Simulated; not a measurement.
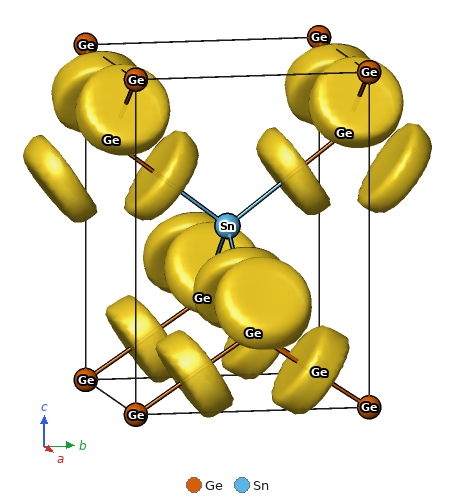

The picture shows: SnGe3. Isosurface of the electron localisation function at 0.55 (yellow), seen slightly off an axis. Only the valence region is drawn (cores and ρ < 0.01 e/Å³ removed). Sticks mark near contacts.

Space group P-4m2; a cell that goes back to a database of computed crystals (as listed there, or changed since), not necessarily the ambient phase.

Level of theory: DFT PBE, scalar-relativistic, plane waves, PAW.

In a PAW calculation such maps are meaningful between the atoms, not at the nuclei.

Q: Describe the localisation domains.

A: The surface consists of four regions between bonded Ge–Ge atoms and four regions between bonded Ge–Sn atoms, counted in one cell of 4 atoms. Any copies at cell faces, edges or corners count once. Along the contacts the grid gives the following. Ge–Ge (2.54 Å): the ELF peaks at about 0.75 between the atoms. Sn–Ge (2.66 Å): the ELF peaks at about 0.70 between the atoms.

Q: Does the calculation give a band gap?

A: It is metallic or semimetallic at this level of theory: no gap opens.

Run time: the PBE cell relaxation behind this (4 atoms in its input) took 3.9 min (wall time) on one thread of Arm Neoverse V2, with a peak memory of 0.56 GiB. The host was shared, so the time is rough. The program was a development build.
